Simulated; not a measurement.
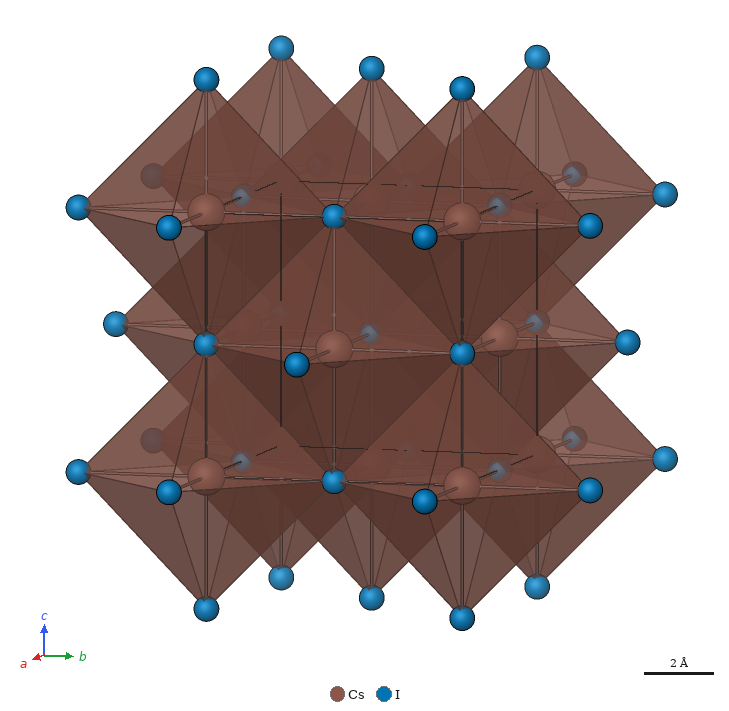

A polyhedral rendering, viewed slightly off an axis. Thin lines show the conventional unit cell, with boundary atoms drawn in all their periodic places. Some atoms of the next cells are drawn as well.

The cell measures a = 7.786 Å, b = 7.786 Å, c = 7.786 Å, α = 90.00°, β = 90.00°, γ = 90.00°.

The composition is CsI.

To which lattice type does it belong?

Answer. Face-centred cubic.

Give the coordination environment of I.

Answer. Six Cs in an octahedral arrangement at about 3.9 Å.

What are the neighbours of Cs?

Answer. Six I in an octahedral arrangement at about 3.9 Å.

State the type of polyhedra and their mode of sharing.

Answer. The polyhedra are CsI6 octahedra; they share corners and edges.

The starting point was a structure listed in the Materials Project. Earlier steps of the study, as a rule a relaxation of our own, may have changed the cell and positions, so they can lie some per cent off the listed ones. It was run through an electronic-structure code as a DFT input.

Time and hardware: the PBE single point behind this (2 atoms in its input) needed 0.77 s (wall time) on 4 threads of Arm Neoverse V2, with a peak memory of 0.41 GiB. The host was shared, so the time is rough. The program was a development build.
